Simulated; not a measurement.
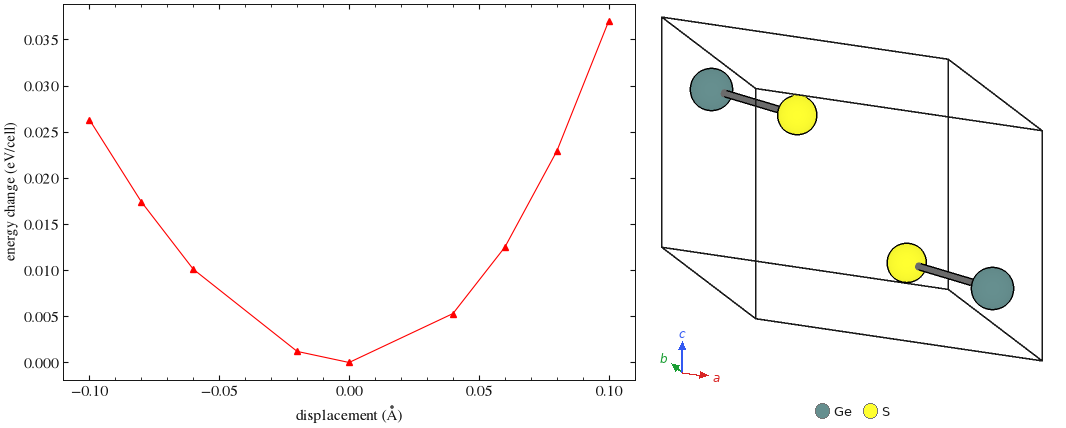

Plotted: energy change against displacement for GeS, space group Cmcm (No. 63). The cell is drawn beside the plot.

Structure:
```yaml
crystal:
  lattice:
    - [1.90590, -5.27562, 0.00000]
    - [1.90590, 5.27562, 0.00000]
    - [0.00000, 0.00000, 3.79550]
  atoms:
    - { symbol: Ge, position: [0.86944, 0.13056, 0.25000] }
    - { symbol: Ge, position: [0.13056, 0.86944, 0.75000] }
    - { symbol: S, position: [0.64408, 0.35592, 0.25000] }
    - { symbol: S, position: [0.35592, 0.64408, 0.75000] }
```

Method: one atom of a crystal moved along a line, all else fixed, by plane-wave density functional theory with PAW datasets, free energies less that of the undisturbed cell, pressure positive in compression; scalar-relativistic. Level: PBEsol, no spin polarisation.

- wave cutoff: 420 eV
- k mesh: 10×10×10
- occupations: Gaussian
- smearing width: 0.03 eV
- k shift: (0, 0, 0) (mesh steps)
- start: relaxed
- moved atom: 1
- direction: (0, 1, 0) (Cartesian unit vector)

From this curve and the settings, what does the calculation give for the force along the direction (sum over moved atoms), pressure and gap on the k mesh at the same points?

The force along the direction (sum over moved atoms) falls from 0.48 eV/Å at displacement −0.10 Å to −0.80 eV/Å at 0.10 Å, and changes sign near 0.00 Å. The pressure rises from −1.177 GPa at displacement −0.10 Å to 1.508 GPa at 0.10 Å, and changes sign near 0.00 Å. The gap on the k mesh stays open and runs from 0.022 eV at displacement −0.10 Å to 0.364 eV at 0.10 Å.

```tsv
displacement (Å)	force along the direction (sum over moved atoms) (eV/Å)	pressure (GPa)	gap on the k mesh (eV)
-0.10	0.48	-1.177	0.022
-0.08	0.41	-0.963	0.054
-0.06	0.32	-0.741	0.086
-0.02	0.12	-0.264	0.155
0.00	0.00	-0.006	0.190
0.04	-0.28	0.551	0.260
0.06	-0.44	0.853	0.295
0.08	-0.61	1.172	0.330
0.10	-0.80	1.508	0.364
```

Cost: 9 of the runs behind this (PBEsol single point; inputs of 4 atoms) took 12 to 36 s of wall time each (median 28 s), on 1 to 2 threads of Arm Neoverse V2 or Intel Xeon Platinum 8259CL (Skylake/Cascade Lake). Launch command of the longest: `dft run input.yaml --threads 1 --pin off --max-ram 2560MiB --backend cpu --events-out ev --progress --plain --runs-dir out`. The hosts were shared, and the program was a development build.
